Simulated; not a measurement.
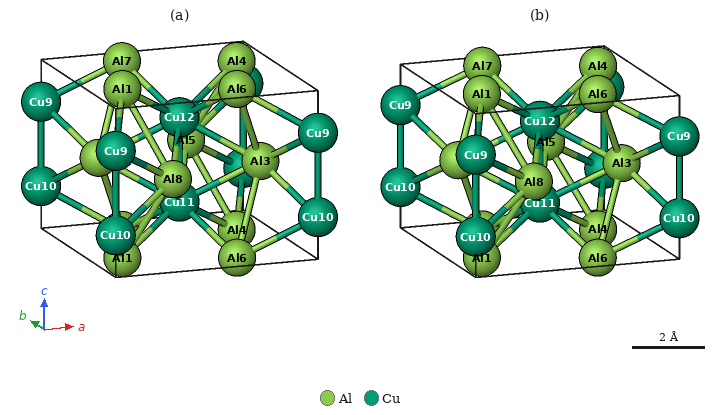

Left: solid Al2Cu (set up in I4/mcm). Right: the same structure after one change, at the same scale. A ball-and-stick model of the cell of the calculation, seen slightly off an axis.

All numbers below come from DFT PBE, scalar-relativistic, plane waves, PAW. Set-up: plane-wave cutoff 420 eV; k-point mesh 6 × 6 × 8; occupations gaussian; smearing width 0.1 eV; no spin polarisation.

**Which change leads from the left to the right?**

Uniaxial strain along c, −3.0 %, is applied. The a and b axes and the atoms are relaxed.

**What does the change do?**

The drawn cell changes as follows: a = b 6.052 → 6.097 Å (+0.7 %), c 4.883 → 4.736 Å (−3.0 %); the volume changes by −1.6 %. The largest moves relative to the cell, 0.017 Å, are those of Al atoms. Cu stays in place. Among the bonded contacts that change: Cu–Cu 2.441 → 2.368 Å, Al–Al 2.899 → 2.863 Å, Al–Al 2.717 → 2.703 Å. The space group stays I4/mcm (No. 140). The energy rises by 7.0 meV per atom. The pressure goes from 0.1 to 1.8 GPa. The principal stresses (compression positive) are 5.4 GPa along c and none across it. Both are metals.

Wall time of the runs with 12 atoms in the input, where recorded: PBE single point, 14 s on one thread of Intel Xeon 6975P-C (Granite Rapids); PBE cell relaxation, 4.5 min on one thread of Arm Neoverse N1. The times give a sense of scale, and aren't a controlled comparison. The hosts were shared with other jobs. The program was a development build.
